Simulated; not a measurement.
# Ta36BN17 (charge −1): single-point calculation (part 1 of 2)

The run: single-point calculation of Ta36BN17 (defect cell, 54 atoms in the cell, total charge −1). Method and program: DFT PBE, scalar-relativistic, plane waves, PAW, spin-polarised.

The structure derives from a Materials Project entry.

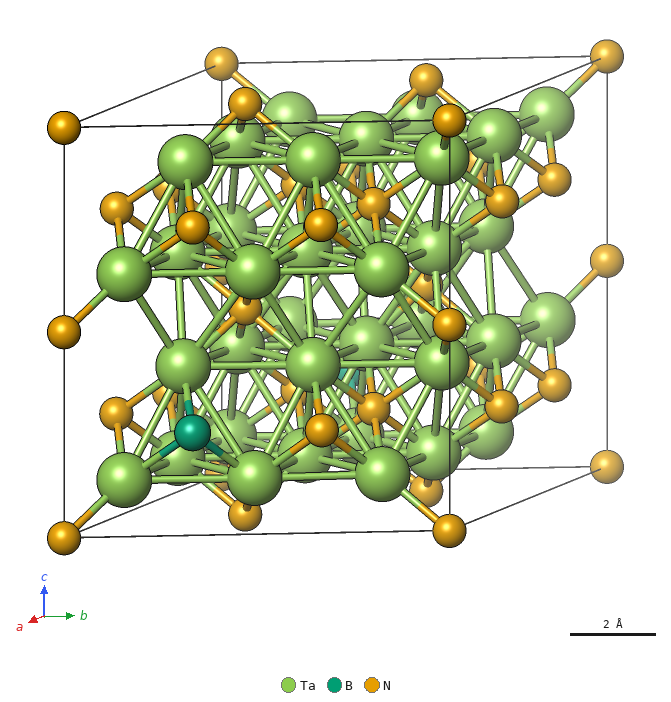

**Figure 1.** The input geometry (ball-and-stick view of the cell of the calculation, seen slightly off an axis). An atom can appear more than once, as a periodic image.

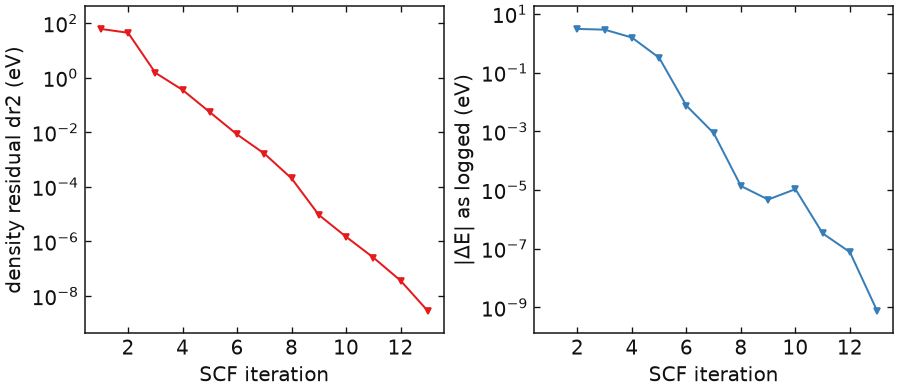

**Figure 2.** Convergence of the self-consistent field: density residual dr2 and size of the energy change against the SCF iteration. The residual falls at every step.

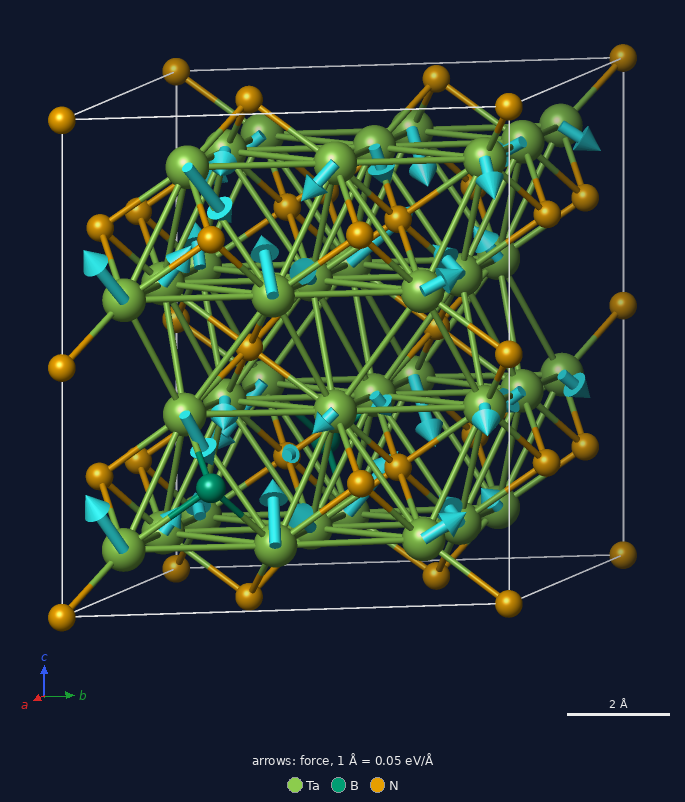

**Figure 3.** Forces on the atoms as teal arrows (ball-and-stick view of the cell of the calculation, seen slightly off an axis); the smallest are left out. The largest act on Ta7, Ta18, Ta26 (0.09 eV/Å); Ta1, Ta2, Ta8, Ta23, Ta24, Ta25 and 2 more (0.08 eV/Å); Ta17 (0.07 eV/Å); Ta10 (0.06 eV/Å), among others. Atoms are counted from 1 in the order of the input and aren't labelled in the picture. 

The input that produced these results follows, with the program's output.

### The input
```yaml
crystal:
  lattice:
    - [7.944858, 4.586966, 0.0]
    - [-7.944858, 4.586966, 0.0]
    - [0.0, 0.0, 9.878365]
  atoms:
    - { symbol: Ta, position: [0.10851253, 0.5579034463, 0.3792776513], spin: 0.2 }
    - { symbol: Ta, position: [0.1126349615, 0.5553528132, 0.8766674225] }
    - { symbol: Ta, position: [0.4471932194, 0.2224119022, 0.3759125841] }
    - { symbol: Ta, position: [0.4447032706, 0.2224927192, 0.8769912374] }
    - { symbol: Ta, position: [0.7792111308, 0.8887729959, 0.3767663981] }
    - { symbol: Ta, position: [0.7791269175, 0.8886858141, 0.8757093714] }
    - { symbol: Ta, position: [0.1162089414, 0.2241502244, 0.3793264083], spin: 0.2 }
    - { symbol: Ta, position: [0.1096707291, 0.2201904432, 0.8766941855] }
    - { symbol: Ta, position: [0.4420064258, 0.8854264042, 0.375865777] }
    - { symbol: Ta, position: [0.4448318548, 0.8881786139, 0.8770784883] }
    - { symbol: Ta, position: [0.776278361, 0.5533760306, 0.3766469471] }
    - { symbol: Ta, position: [0.7764590112, 0.5536919113, 0.8757741478] }
    - { symbol: Ta, position: [0.1102834514, 0.8906747488, 0.3758946075] }
    - { symbol: Ta, position: [0.1101769406, 0.8879977187, 0.8770173932] }
    - { symbol: Ta, position: [0.4438615885, 0.5563454892, 0.3766302773] }
    - { symbol: Ta, position: [0.4440796837, 0.5563083436, 0.8757891816] }
    - { symbol: Ta, position: [0.774744379, 0.21651702, 0.379187205], spin: 0.2 }
    - { symbol: Ta, position: [0.7775645672, 0.2231537345, 0.876762413] }
    - { symbol: Ta, position: [0.2204326075, 0.1093053168, 0.1232287077] }
    - { symbol: Ta, position: [0.2206957718, 0.1094591156, 0.6241526514] }
    - { symbol: Ta, position: [0.5525286173, 0.7750765497, 0.1240578407] }
    - { symbol: Ta, position: [0.5550878682, 0.7776975731, 0.6228481741] }
    - { symbol: Ta, position: [0.8911472074, 0.4491679563, 0.1206861338], spin: 0.2 }
    - { symbol: Ta, position: [0.8871561789, 0.4425443618, 0.6231969912] }
    - { symbol: Ta, position: [0.2249798869, 0.441547539, 0.1206564788], spin: 0.2 }
    - { symbol: Ta, position: [0.2223428775, 0.4455142705, 0.6231679965] }
    - { symbol: Ta, position: [0.5558700883, 0.1123905642, 0.1232363762] }
    - { symbol: Ta, position: [0.5556685954, 0.1120420009, 0.6241349133] }
    - { symbol: Ta, position: [0.8894233897, 0.7801768587, 0.1239760967] }
    - { symbol: Ta, position: [0.8896013789, 0.7776726063, 0.6229246757] }
    - { symbol: Ta, position: [0.2234131672, 0.776919096, 0.1232540263] }
    - { symbol: Ta, position: [0.2233376861, 0.777083583, 0.6241853812] }
    - { symbol: Ta, position: [0.5576394257, 0.4433007006, 0.1239831926] }
    - { symbol: Ta, position: [0.5550768242, 0.4432565557, 0.6228996814] }
    - { symbol: Ta, position: [0.883486766, 0.1077320574, 0.1206586738], spin: 0.2 }
    - { symbol: Ta, position: [0.8901502041, 0.1103821338, 0.6232441743] }
    - { symbol: B, position: [-0.0001222059, 0.3327979262, 0.2499677822], spin: 0.2 }
    - { symbol: "N", position: [-8.21228e-05, 0.3328734639, 0.7499337908] }
    - { symbol: "N", position: [0.3332355733, -0.0004713731, 0.2497373901] }
    - { symbol: "N", position: [0.3332419589, -0.0004830467, 0.7506156466] }
    - { symbol: "N", position: [0.6665751742, 0.666216644, 0.2501824041] }
    - { symbol: "N", position: [0.6665480642, 0.6661849413, 0.7492923631] }
    - { symbol: "N", position: [-9.88185e-05, 0.6679376388, 0.2499287167] }
    - { symbol: "N", position: [-0.0001383023, 0.6657529805, 0.7499622187] }
    - { symbol: "N", position: [0.3349019314, 0.3327663608, 0.2499357147] }
    - { symbol: "N", position: [0.3328456334, 0.3328789034, 0.7499684763] }
    - { symbol: "N", position: [0.6648516753, -0.0022019218, 0.2499804792] }
    - { symbol: "N", position: [0.6669473305, -5.21938e-05, 0.7499431735] }
    - { symbol: "N", position: [2.06101e-05, -0.0007787377, -0.0010246443] }
    - { symbol: "N", position: [-0.0002212877, -0.0009200468, 0.5009498702] }
    - { symbol: "N", position: [0.3335483601, 0.6666545829, -0.000980796] }
    - { symbol: "N", position: [0.3336488002, 0.6665189563, 0.5009173806] }
    - { symbol: "N", position: [0.6661169774, 0.332754476, -0.0010403093] }
    - { symbol: "N", position: [0.6662060974, 0.3329761864, 0.5009112004] }
magnetization:
  spin_polarized: true
total_charge: -1
basis:
  ecutwfc: 420
  fft_grid_basis: typed
kpoints:
  mp_grid: { grid: [3, 3, 1] }
hamiltonian:
  xc: pbe
  pseudopotentials: { kind: paw }
scf:
  occupations: { method: gaussian, width: 0.05 }
output:
  forces: true
  stress: false
  eigenvalues: true
  bader: true
  write_density: true
  volumetric_format: npy
  populations: true
```

Run as:
```bash
dft run input.yaml --threads 8 --pin off --max-ram 16384MiB --backend cpu --events-out ev --progress --plain --runs-dir out
```

### What the program printed
```
Engine: dft, aarch64-unknown-linux-gnu
Pseudopotentials: kind: paw
Pseudopotential: Ta, paw, valence charge 13, recommended cutoff 420 eV (normal), Ta.paw
Pseudopotential: B, paw, valence charge 3, recommended cutoff 420 eV (normal), B.paw
Pseudopotential: N, paw, valence charge 5, recommended cutoff 420 eV (normal), N.paw
Functional definition: PBE
  parameter kappa = 0.804
  parameter beta = 0.06672455060314922
  exchange = pbe_x(kappa = kappa, mu = beta*pi^2/3)
  correlation = pbe_c(beta = beta)
Crystal: 54 atoms, lattice volume = 719.990 Å³
Basis set: ecut = 420 eV, 14121 PW (Γ), exchange–correlation on 128×128×144 points (8 copies of the dense FFT grid, shifted against one another)
Bands: 336, of which v1, the nominal top of the filled ones, is band 279 counted from 1 (278 counted from 0)
Symmetry: 1 space group operations
Space group: P1 (ITA 1), of the structure as read, at distance tolerance 9.0e-5 Å
Magnetic group: BNS 1.1 (UNI 1), of the structure as read, at distance tolerance 9.0e-5 Å
k-points: 5 of 9 (time reversal used)
Non-local potential: Ta, projectors of the file, l = 0: 3, l = 1: 2, l = 2: 2, l = 3: 1
Non-local potential: B, projectors of the file, l = 0: 2, l = 1: 2, l = 2: 1
Non-local potential: N, projectors of the file, l = 0: 2, l = 1: 2, l = 2: 1
PAW form: soft (Blöchl's): semilocal exchange-correlation on the pseudo side does not see the compensation charge
PAW one-centre angular grid: Ta, 590 points (default); XC on 64 Gauss nodes
PAW one-centre angular grid: B, 110 points (default); XC on 64 Gauss nodes
PAW one-centre angular grid: N, 110 points (default); XC on 64 Gauss nodes
Initial density: superposition of atomic densities (chi_scale 0.1, normalization cell, long waves kept (reshape's long-wave potential 0.28 eV rms))
Starting moments: Σ|m| = 1.4 μB on 7 of 54 sites
Initial wavefunctions: pseudopotential atomic-orbital guess
Functional: x = pbe(κ = 0.804, μ = 0.2195149727645171), c = pbe(β = 0.06672455060314922)
SCF iter   1: F=—  HF=-364271.004758 eV  |F-HF|=—  |Δ(HF+E_count)|=         —  Δρ=2.69e-2 (↑2.57e-2 ↓2.69e-2)  dr2=6.11e1  dr2_m=3.79e-2  M=0.234 μB ∫|m|=0.278 μB  β_m=0.30  ethr=3.10e-3  ⟨swp⟩=5.0  Hψ=12694  notcnv=0  defer=149
Mixer restart at iter 1: flushing history
preconditioner: auto → Kerker (q_TF=auto, 2.614 Å⁻¹)  [metal: Δε(μ)=0.006 eV  Ē_g=7.974 eV  σ=0.050 eV  W_gap=0.07  n_scr=212 (ndim 8)  ℏωp=22.7 eV  f_vac=0.000  D(μ)=44.60/eV (n_scr^D=454)]
spin=Collinear: Kerker preconditioning applied to the charge; magnetization (m = ρ↑ − ρ↓) channel mixes plain (no charge-response kernel on spin).
SCF iter   2: F=—  HF=-364274.091165 eV  |F-HF|=—  |Δ(HF+E_count)|=    3.09e0  Δρ=2.12e-2 (↑2.03e-2 ↓2.12e-2)  dr2=4.42e1  dr2_m=1.94e-2  M=0.218 μB ∫|m|=0.251 μB  β_m=0.65  ethr=3.10e-3  ⟨swp⟩=2.0  Hψ=5010  notcnv=0  defer=306
SCF iter   3: F=—  HF=-364271.174700 eV  |F-HF|=—  |Δ(HF+E_count)|=    2.92e0  Δρ=4.57e-3 (↑4.57e-3 ↓4.50e-3)  dr2=1.51e0  dr2_m=3.07e-4  M=0.031 μB ∫|m|=0.050 μB  β_m=0.73  ethr=3.10e-3  ⟨swp⟩=4.3  Hψ=5783  notcnv=0  defer=458
SCF iter   4: F=—  HF=-364272.740153 eV  |F-HF|=—  |Δ(HF+E_count)|=    1.57e0  Δρ=2.84e-3 (↑2.82e-3 ↓2.84e-3)  dr2=3.55e-1  dr2_m=2.69e-5  M=0.012 μB ∫|m|=0.019 μB  β_m=0.80  ethr=2.71e-4  ⟨swp⟩=2.0  Hψ=5124  notcnv=0  defer=464
SCF iter   5: F=—  HF=-364273.060823 eV  |F-HF|=—  |Δ(HF+E_count)|=   3.21e-1  Δρ=9.74e-4 (↑9.73e-4 ↓9.74e-4)  dr2=5.43e-2  dr2_m=2.37e-6  M=0.008 μB ∫|m|=0.010 μB  β_m=0.90  ethr=6.38e-5  ⟨swp⟩=2.0  Hψ=4798  notcnv=0  defer=464
SCF iter   6: F=—  HF=-364273.053338 eV  |F-HF|=—  |Δ(HF+E_count)|=   7.49e-3  Δρ=3.67e-4 (↑3.67e-4 ↓3.66e-4)  dr2=8.30e-3  dr2_m=7.60e-7  M=0.004 μB ∫|m|=0.005 μB  β_m=0.85  ethr=9.76e-6  ⟨swp⟩=2.0  Hψ=4650  notcnv=0  defer=464
SCF iter   7: F=—  HF=-364273.052467 eV  |F-HF|=—  |Δ(HF+E_count)|=   8.71e-4  Δρ=1.20e-4 (↑1.19e-4 ↓1.20e-4)  dr2=1.65e-3  dr2_m=7.22e-8  M=0.001 μB ∫|m|=0.002 μB  β_m=0.86  ethr=1.49e-6  ⟨swp⟩=2.0  Hψ=4582  notcnv=0  defer=464
SCF iter   8: F=—  HF=-364273.052453 eV  |F-HF|=—  |Δ(HF+E_count)|=   1.37e-5  Δρ=4.98e-5 (↑4.98e-5 ↓4.91e-5)  dr2=2.04e-4  dr2_m=9.39e-9  M=0.000 μB ∫|m|=0.001 μB  β_m=0.92  ethr=2.96e-7  ⟨swp⟩=2.0  Hψ=4618  notcnv=0  defer=464
SCF iter   9: F=—  HF=-364273.052458 eV  |F-HF|=—  |Δ(HF+E_count)|=   4.74e-6  Δρ=1.19e-5 (↑1.19e-5 ↓1.19e-5)  dr2=9.35e-6  dr2_m=5.86e-10  M=0.000 μB ∫|m|=0.000 μB  β_m=0.93  ethr=3.67e-8  ⟨swp⟩=2.0  Hψ=4630  notcnv=0  defer=464
SCF iter  10: F=—  HF=-364273.052468 eV  |F-HF|=—  |Δ(HF+E_count)|=   1.07e-5  Δρ=4.45e-6 (↑4.45e-6 ↓4.45e-6)  dr2=1.48e-6  dr2_m=7.85e-11  M=0.000 μB ∫|m|=0.000 μB  β_m=0.96  ethr=1.68e-9  ⟨swp⟩=2.0  Hψ=4704  notcnv=0  defer=464
SCF iter  11: F=—  HF=-364273.052468 eV  |F-HF|=—  |Δ(HF+E_count)|=   3.33e-7  Δρ=1.77e-6 (↑1.77e-6 ↓1.76e-6)  dr2=2.57e-7  dr2_m=6.17e-12  M=0.000 μB ∫|m|=0.000 μB  β_m=0.90  ethr=2.65e-10  ⟨swp⟩=2.0  Hψ=4578  notcnv=0  defer=464
SCF iter  12: F=—  HF=-364273.052468 eV  |F-HF|=—  |Δ(HF+E_count)|=   7.65e-8  Δρ=5.56e-7 (↑5.56e-7 ↓5.56e-7)  dr2=3.66e-8  dr2_m=7.68e-13  M=0.000 μB ∫|m|=0.000 μB  β_m=0.95  ethr=4.62e-11  ⟨swp⟩=2.0  Hψ=4697  notcnv=0  defer=464
SCF iter  13: F=-364273.052468 eV  HF=-364273.052468 eV  |F-HF|=2.33e-9  |Δ(HF+E_count)|=  7.57e-10  Δρ=2.68e-7 (↑2.68e-7 ↓2.67e-7)  dr2=2.83e-9  dr2_m=5.80e-14  M=0.000 μB ∫|m|=0.000 μB  ethr=6.57e-12  ⟨swp⟩=11.3  Hψ=14850  notcnv=0
SCF 1 converged in 13 iterations: F = -364273.052468 eV  dr2 = 2.83e-9
  greatest PAW one-centre occupation: 0.999 electrons in one spin orbital (limit 2), on the Ta atom at site 16 (counted from 0), in its partial waves of l = 0
WARN: the starting moments were not kept: the SCF closed with an absolute magnetisation of 1.9e-6 μB, where they sum to 1.4 μB in size (7 sites). That is at most 0.1 of that sum. Measured as dr2_m measures the in/out step, that magnetisation stands 2.8e-14 eV from none, at or under the dr2_threshold of 1.0e-7 eV: it is no larger than a step whose dr2_m would equal this threshold. The system may hold no moment; this SCF shows only that its start led to no more than that. To try another start: raise the starting moments (crystal.atoms[].spin, magnetization.per_species, magnetization.initial_magnetization, or on a non-collinear deck that types none of these the spinor_matrix: blocks that start its atoms; where the total moment is fixed, keep their sum and leave initial_magnetization as it is; typed ones take the place of any that the run laid by itself, positive ones on a crystal's lanthanoids without a Hubbard term where scf.initial_density.shell_occupations: [] is typed) or, if the notice of its spin-set hold's release reads "site moments contracting" or "site moments show no strong build", lengthen the hold (scf.mixing.spin_hold: { on: { confirm: 4 } }). Each may lead to a state that holds a moment. A second SCF, from the converged charge density, with the starting moments and any scf.initial_density.shell_occupations laid on it anew, would have followed, and was not run: the deck does not ask for one (magnetization.retry_lost_moments is false, the default). To let it run, set magnetization.retry_lost_moments: true and run the deck again, where that key's refused combinations let it; where memory then withholds it, that run's warning says so.
SCF converged after 13 iterations
Magnetization: 0.0000 μB (278.5000 up, 278.5000 down)
Absolute magnetization: 0.0000 μB (∫|ρ↑−ρ↓|, with the PAW one-centre terms)
Spin contamination: 0.0000 ħ² per cell (⟨S²⟩ above its minimum at these occupations)
Per-site moments (μB) at R_I (Å): [(1.5501973721879915e-8, 0.888985087252003), (2.8225475593165346e-8, 0.8790534613279685), (3.014195255354579e-8, 0.8801315590788327), (1.1718335101646965e-8, 0.8795165613789113), (-3.648694171109788e-9, 0.882373548751055), (-1.5553610646125143e-8, 0.8811127887188258), (1.2284063329479918e-8, 0.888764975757898), (2.785433346900554e-8, 0.8790407593781767), (2.647057485914129e-8, 0.879975485101338), (6.015530907604104e-9, 0.879751642379879), (7.366898715466275e-10, 0.8821123050309719), (-1.5512955163716355e-8, 0.8810438498899453), (2.573563083156621e-8, 0.8799899689683196), (8.767264072705248e-9, 0.8794016234207074), (-2.264148759296743e-9, 0.882129153932441), (-1.6157739901032758e-8, 0.8809858232929487), (1.1848586008509218e-8, 0.8887995896914462), (3.062487877976726e-8, 0.879062051830636), (-5.404268625281615e-9, 0.882119410268615), (-1.996913335163069e-8, 0.8810289165828907), (2.3498231189671833e-8, 0.8801389499772898), (9.711664930301886e-9, 0.8794985380286728), (1.1497530541127535e-8, 0.8888903683333537), (2.4191109750855248e-8, 0.8790008943636046), (1.2295680321470633e-8, 0.888902089086947), (2.585722160805693e-8, 0.8790656486907288), (-1.7575035068848675e-9, 0.8820448673882813), (-1.649166344183028e-8, 0.8811236311264663), (2.8857767239604787e-8, 0.8802211259558792), (1.0484681139115586e-8, 0.8795146350600227), (-4.196191074786238e-9, 0.8820429913479833), (-1.2505649148608683e-8, 0.8810691937915559), (2.5350322959749414e-8, 0.8802189639145114), (1.0508233468193781e-8, 0.8795515360439262), (1.1904516342929909e-8, 0.8888387065804892), (2.9662925867779125e-8, 0.8789672025597819), (-3.833938346891849e-8, 0.9064714776233905), (-1.449626457514525e-8, 0.8933806565990415), (2.8759461660193024e-9, 0.8931678252337341), (2.4655406198778733e-8, 0.8926559353369337), (2.3571511495630925e-9, 0.893038007482147), (2.4867337501557026e-8, 0.8926980020469923), (6.432176205375001e-9, 0.8895327349319306), (-6.557275136887066e-10, 0.8934010363249603), (9.937754364699118e-9, 0.8895153390299059), (1.6317313520082367e-9, 0.8935355904439728), (8.045902149883158e-9, 0.8893815863522461), (-1.4895039663097204e-9, 0.8934583426474548), (-1.7074271460687653e-8, 0.8790407593781767), (-1.8388794279805678e-8, 0.8789672025597819), (-1.726486805775851e-8, 0.8790534613279685), (-1.8539646624926306e-8, 0.8790656486907288), (-1.8234938497353055e-8, 0.879062051830636), (-1.8381615011343543e-8, 0.8790008943636046)]
Free energy (F): -364273.052468 eV
Harris-Foulkes:  -364273.052468 eV  (|F-HF|=2.33e-9)
Internal energy: -364273.019444 eV  (E = F + TS)
E sigma→0 (E₀):  -364273.035956 eV
Entropy (-TS):   -0.033024 eV (-0.612 meV/atom)
Fermi energy:    19.776314 eV
--- Per-component energies (eV) ---
  E_band       = -3007.813516
  E_kinetic    = 15545.924171
  E_local      = -21809.447391  (includes V_loc(G=0)·N_el)
  E_nonlocal   = 1306.281873
  E_hartree    = 7554.599617
  E_xc         = -8964.144861
  E_vxc        = -8744.323696  (∫ρ·V_xc dr)
  E_paw        = -304534.203502  (= ΣΔE_a)
  E_vpaw       = -4415.455014  (= ΣTr[D̂ρ^β])
  E_aug_tail   = 0.007509  (compensation charges beyond the density's cutoff)
  E_ewald      = -53372.036862
  E_smearing   = -0.033024  (= −TS)
  E_closure    = 0.000000  (closes the sum)
  E_deformation_potential = -27.411203  (in the stress; not in F)
  Σ components = -364273.052468   (vs F -364273.052468, Δ=0.00e0)
```

The run behind this (54 atoms in its input) needed 3.8 min of wall time on 8 threads of Arm Neoverse V2, with a peak memory of 8.5 GiB. The host was shared with other jobs. The program was a development build.
